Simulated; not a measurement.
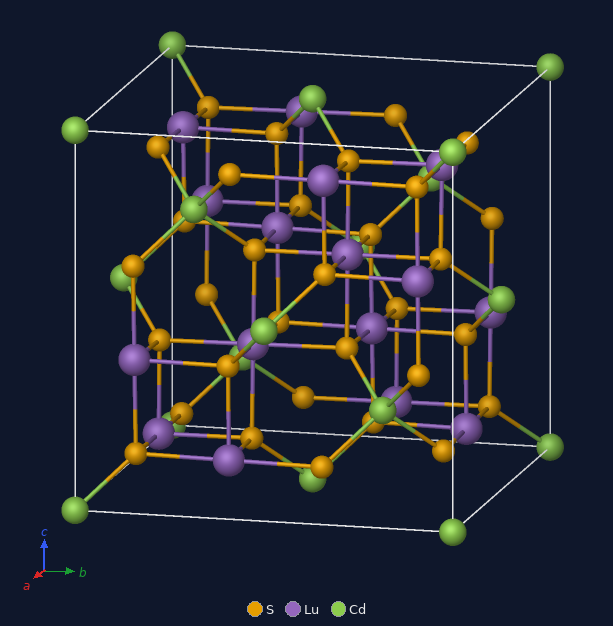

The structure above is drawn in ball-and-stick style and viewed slightly off an axis. The wireframe shows the conventional unit cell. Cell: a = 11.05 Å, b = 11.05 Å, c = 11.05 Å, α = 90.00°, β = 90.00°, γ = 90.00°.

The structure is a structure as deposited in the Crystallography Open Database, scaled to 102.8 % of the listed volume; no relaxation was done. The program was used for an electronic-structure calculation on it.

**Describe the crystal.**

Chemical formula Lu2CdS4. The symmetry is that of Fd-3m (No. 227), on a face-centred cubic lattice. It adopts the structure known as spinel. Content of the cell: 16 Lu, 8 Cd, 32 S (Z = 8). The coordination shell of S holds three Lu and one Cd (about 2.7 Å to Lu, 2.4 Å to Cd). Lu is coordinated by six S in an octahedral arrangement at about 2.7 Å. Cd is surrounded by four S in a tetrahedral arrangement at about 2.4 Å. The bonds build a three-dimensional framework.

Computational set-up: DFT, PAW plane waves, PBE, E_cut = 420 eV, k-points about 0.25 Å⁻¹ apart, Gaussian smearing of 0.016 eV, no spin polarisation.

**How large a gap does the method give, if there is one?**

A semiconductor at this level, with a gap of 1.06 eV on the k-mesh.

**Predict the Bader charges.**

Lu +1.93 e; Cd +0.92 e; S -1.20 e.

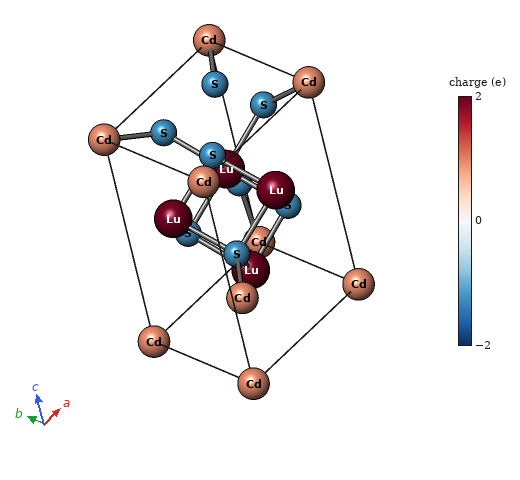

The atoms coloured by those charges. The run's cell of 14 atoms is drawn, so axes and origin can differ from the first picture.

**Is this an equilibrium geometry for the method given?**

No. The largest force is 1.44 eV/Å, on S. The pressure is 0.5 GPa, so the cell would expand.

Cost: the run behind this (14 atoms in its input) needed 2.3 min of wall time on one thread (processor not recorded). The program was a development build.
